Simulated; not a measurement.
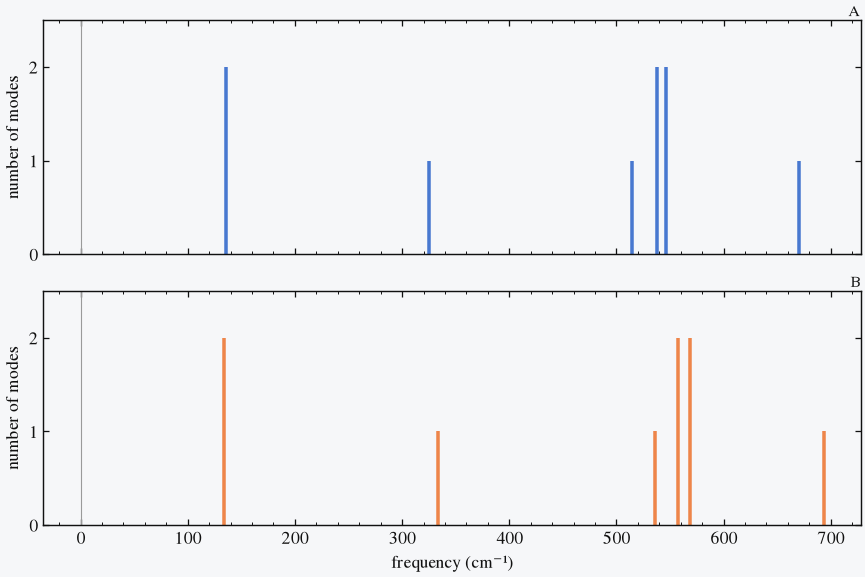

The figure compares two calculations of the zone-centre optical phonon frequencies (the three acoustic modes are left out). The first is for GaN, space group P6_3mc (No. 186).

Cell as given: a = 3.173 Å, b = 3.173 Å, c = 5.170 Å, α = 90.00°, β = 90.00°, γ = 120.00°; 4 atoms.

How it was computed, with an electronic-structure code: harmonic phonon frequencies at the zone centre with atoms at rest in the given cell, without the long-range term of polar modes, the three translations left out, imaginary frequencies are negative; plane waves with PAW datasets, Γ-centred k mesh. Level: PBE, no spin polarisation.

- wave cutoff: 420 eV
- k mesh: 12×12×6
- occupations: fixed
- pressure: 8 GPa
- phonon method: linear response

In the second, the cell is expanded by 2.6 % in volume, to 11.56 Å³/atom, with shape and atoms relaxed (pressure 3 GPa against 8).

Which of A and B is the second calculation, and what did the change do?

Answer. A. The highest mode falls from 693.2 to 670.6 cm⁻¹ (−3.3 %) and the lowest optical mode rises from 134.3 to 135.6 cm⁻¹ (+1.0 %). The shift of the highest mode amounts to a Grüneisen parameter of 1.30.

For both, limits of the calculation: response not fully shown to be converged on the k mesh.

Cost: of two timed runs behind this (PBE phonon), the shorter needed 1.7 min of wall time and the longer 1.9 min, on one thread of AMD EPYC 9R45 (Zen 5). Launch command: `dft run input.yaml --threads 1 --pin off --max-ram 3072MiB --backend cpu --events-out ev --progress --plain --runs-dir out`. The hosts were shared, and the program was a development build.
